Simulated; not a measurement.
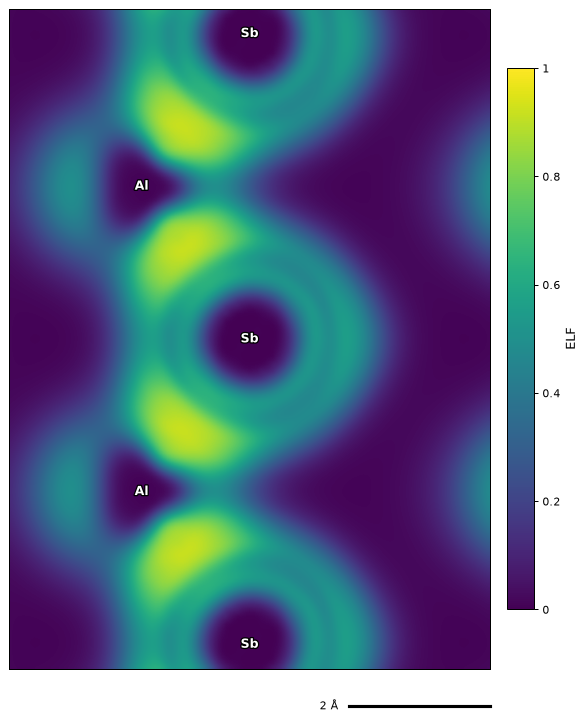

AlSb. Electron localisation function on the (011) plane of the conventional cell.

Space group F-43m; computed pressure about 4 GPa in this cell.

Computed with an electronic-structure code Kohn-Sham DFT of a periodic cell, rPW86-PBE, JTH PAW.

### Read the bonding off the picture.

The section cuts through Sb and Al sites.
Al–Sb (2.65 Å): the ELF peaks at about 0.90 between the atoms (a covalent bond).
The features right at Sb lie inside the PAW spheres, where the map follows smoothed inner orbitals and isn't to be read closely.

### Metal or insulator at this level of theory?

It is gapped, with a Kohn–Sham gap of 1.3 eV on the k-point mesh, an upper bound to the gap of this method.

Timing: the run behind this (2 atoms in its input) needed 13 s of wall time on 2 threads of Arm Neoverse V1, with a peak memory of 0.69 GiB. The host was shared with other jobs. The program was a development build.
